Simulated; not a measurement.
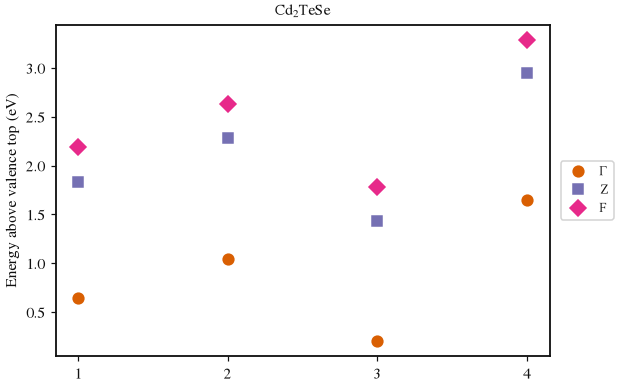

Lowest conduction level at each named k point, counted from the valence-band top at Γ, by several methods on one cell of Cd2TeSe, space group R3m (No. 160), 4 atoms in the primitive cell, relaxed with r2SCAN; a = 4.491 Å, c = 21.990 Å (hexagonal axes). All runs are without spin-orbit coupling and carry no moments. The names follow the standardised cell of this lattice; in reduced coordinates of the cell that was run, Z is (−0.5, −0.5, −0.5) and F is (−0.5, 0, −0.5).

**Which column is which method? They are r2SCAN, PBE0, PBE and HSE06.**

1 is r2SCAN; 2 is HSE06; 3 is PBE; 4 is PBE0.

| method | program | Γ (eV) | Z (eV) | F (eV) |
| --- | --- | --- | --- | --- |
| PBE | unnamed code | 0.20 | 1.43 | 1.78 |
| r2SCAN | unnamed code | 0.64 | 1.83 | 2.19 |
| HSE06 | unnamed code | 1.04 | 2.28 | 2.63 |
| PBE0 | unnamed code | 1.65 | 2.95 | 3.29 |

**Does HSE06 shift these levels rigidly from PBE?**

The shifts are +0.84 eV at Γ, +0.85 eV at Z and +0.85 eV at F, and at points that aren't plotted +0.86 eV (L): over the named points that both runs hold, a spread of 0.02 eV on a mean of 0.85 eV, so one shift describes them well.

Settings. PBE: built-in PAW set, 6×6×6 k mesh, 420 eV cutoff, Fermi-Dirac smearing of 0.02 eV. r2SCAN: built-in PAW set, 6×6×6 k mesh, 500 eV cutoff, fixed occupations. HSE06: built-in PAW set, 4×4×4 k mesh, 420 eV cutoff, fixed occupations. PBE0: built-in PAW set, 4×4×4 k mesh, 420 eV cutoff, fixed occupations.

These are four of the 5 methods that were run on this cell. The cell comes from a database of computed structures, and whether it is the stable form of this composition wasn't checked. Spin-orbit coupling is left out, which matters for Te and Se. r2SCAN, HSE06 and PBE0: the PAW data sets were made with another functional. LDA, GGA and most meta-GGA functionals understate gaps. HSE06 and PBE0: the k mesh is thin for exact exchange. The names follow the standardised cell of this lattice; in reduced coordinates of the cell that was run, L is (0, 0, −0.5).

Wall time of the runs with 4 atoms in the input: PBE single point, 2.1 s on 4 threads; r2SCAN single point, 3.8 s on 4 threads; HSE06 single point, 52 s on 4 threads; PBE0 single point, 7.3 min on 2 threads. They ran on AMD EPYC 9R45 (Zen 5) or Arm Neoverse N1. Launch command of the longest: `dft run input.yaml --threads 2 --pin off --max-ram 2211MiB --backend cpu --events-out ev --progress --plain --runs-dir out`. Each time covers all that its run computed. The hosts were shared, so the times are rough. The program was a development build.
